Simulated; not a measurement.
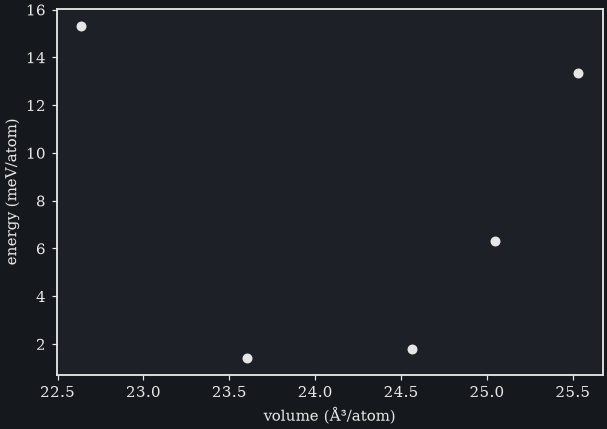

The plot gives the computed energy against volume for GaSb, space group Immm (No. 71).

Cell as given: a = 4.236 Å, b = 4.236 Å, c = 4.236 Å, α = 136.91°, β = 101.69°, γ = 93.85°; 2 atoms.

Computed with an electronic-structure code: all-electron LAPW DFT, no spin polarisation; energies at scaled volumes of the given cell, shape and fractions fixed, counted from the fit's minimum, third-order Birch-Murnaghan fit. Level: PBE.

| setting | value |
| --- | --- |
| k mesh | 10×10×10 |
| occupations | Fermi–Dirac |
| smearing width | 0.05 eV |
| potentials | all electron LAPW, scalar relativistic |
| program settings | basis error eV/atom 0.0005 |

The points at volume 23.12 Å³/atom and 24.08 Å³/atom are left out of the plot. What values does the calculation give there?

```
volume (Å³/atom)  energy (meV/atom)
           23.12               6.37
           24.08               0.01
```

Note: the atomic fractions, and in a volume scan the shape, are frozen while scaling, which makes layered, chain and framework solids too stiff.

Run time: the PBE equation of state behind this (2 atoms in its input) needed 5.3 min (wall time) on one thread of Arm Neoverse V1. The host was shared, and the program was a development build.
